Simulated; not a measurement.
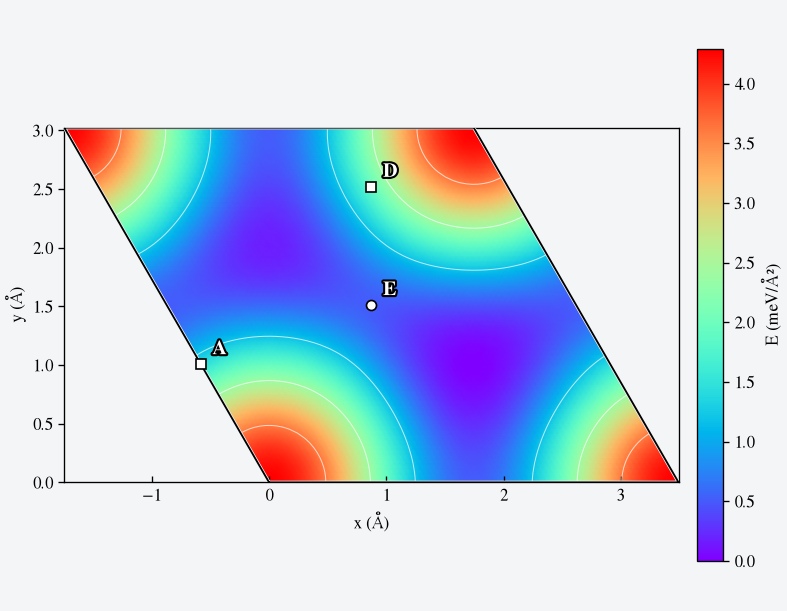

A bilayer of two ZrBr sheets (8 atoms in the cell). The upper layer of a bilayer is slid over the lower one; relaxed at each slide: nothing; the origin of the map has Br5 above Br4; the distance between the facing planes is held at 3.48 Å. Places are given modulo a cell vector. The map is drawn in real space over the plane of the slide. The scan uses a 6 × 6 grid; 10 points were computed and 26 follow by symmetry. All energies are given in meV/Å² relative to the lowest grid point. At a held distance the lowest stacking need not be the one that binds best once the distance relaxes. Theory: DFT PBE+D3(BJ), scalar-relativistic, plane waves, PAW. Settings: cutoff 420 eV, k-mesh 12×12×1, gaussian smearing 0.1 eV, no spin polarisation.

The picture shows a smooth colour map with a few white contour lines, the outline of one cell of the plane, lettered points. Between grid points the surface is interpolated.

Q: Is D the lowest point of the computed grid?

A: No. D lies 1.93 meV/Å² above the lowest grid point, which is at (4/6, 2/6) of the cell vectors.

Q: What kind of point is each of A, D, E: minimum, saddle, maximum or slope?

A: A: on a slope; D: on a slope; E: saddle point. (In these two coordinates alone; a stationary point may lie a little off the grid point.)

Q: Rank the lettered points by energy, lowest first.

A: E (0.51 meV/Å²), A (1.43 meV/Å²), D (1.93 meV/Å²).

Run time: the run behind this (8 atoms in its input) needed 5.3 min of wall time on one thread of Intel Xeon 6975P-C (Granite Rapids). Launch command: `dft run input.yaml --threads 1 --pin off --max-ram 3072MiB --backend cpu --events-out ev --progress --plain --runs-dir out`. The host was shared with other jobs. The program was a development build.
